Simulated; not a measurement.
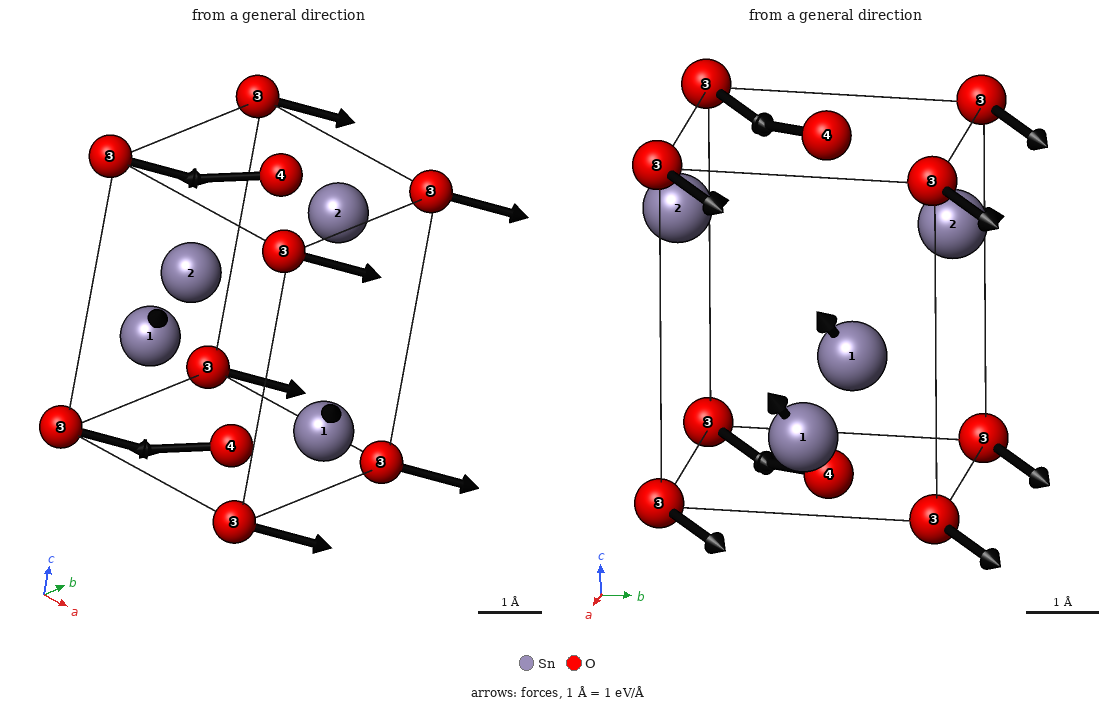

The crystal in a spheres-only representation, seen from two general directions. The lines enclose the simulation cell; boundary atoms appear with their images. The arrows are the computed forces on the atoms.

System: SnO. Method used: DFT PBEsol, scalar-relativistic, plane waves, PAW. It ran with 420 eV cutoff, 10×10×8 k-points, Gaussian smearing of 0.1 eV, no spin polarisation.

> Is the structure at rest?

No. The atoms still feel forces of up to about 1.3 eV/Å, far above a usual threshold of 0.01 to 0.03 eV/Å.

> Find the atom with the largest force.

O3 and O4, about 1.3 eV/Å.

The initial geometry was a structure as deposited in the Crystallography Open Database. The cell was then strained or its atoms displaced on purpose. A calculation with the program used it as input.

Time and hardware: the PBEsol single point behind this (4 atoms in its input) needed 58 s of wall time on one thread (processor not recorded). The program was a development build.
